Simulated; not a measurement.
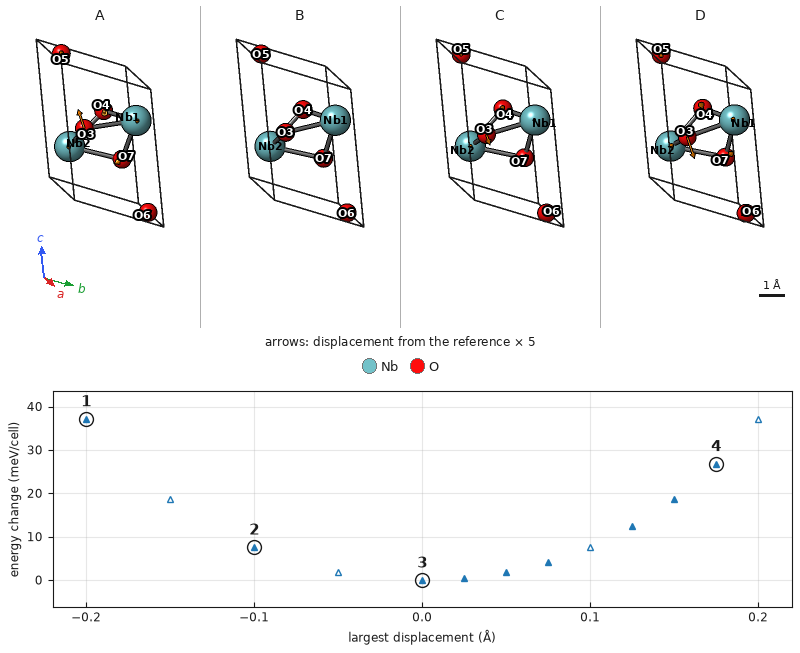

A scan of a crystal of Nb2O5 (C2): a normal mode at the zone centre is frozen in with the cell fixed, the amplitude being the largest displacement of an atom. The frames are shuffled; the numbered points of the plot belong to them. Hollow markers are points alike by symmetry, not computed again. Style: ball-and-stick. Shown: the cell of the calculation, slightly off an axis. Orange arrows: displacements from the reference.

Theory: DFT PBEsol, scalar-relativistic, plane waves, PAW. Settings: plane-wave cutoff 420 eV; k-point mesh 8 × 8 × 6; occupations gaussian; smearing width 0.05 eV; no spin polarisation. Energies (free energies at the smearing named) are counted from the relaxed crystal.

Which frame belongs to which numbered point?

Point 1 is frame D (the amplitude −0.20 Å, 37.2 meV/cell); 2 is frame C (the amplitude −0.10 Å, 7.6 meV/cell); 3 is frame B (the amplitude 0.00 Å, 0.0 meV/cell); 4 is frame A (the amplitude 0.175 Å, 26.9 meV/cell). The harmonic wavenumber of the mode is 98 cm⁻¹, a stable vibration. The lowest computed point lies at the amplitude 0.00 Å (0.0 meV/cell). The well is symmetric. At the highest point the shortest interatomic distance is 1.85 Å, against 1.88 Å in the reference. The distortion takes the space group from C2 to P1.

Wall times, where recorded: PBEsol single point (9 runs, 7 atoms), 21 to 36 s each; PBEsol phonon run, 8.1 min. They ran on 2 threads of Arm Neoverse V2 or Intel Xeon Platinum 8259CL (Skylake/Cascade Lake). This isn't a like-for-like benchmark. The hosts were shared with other jobs. The program was a development build.
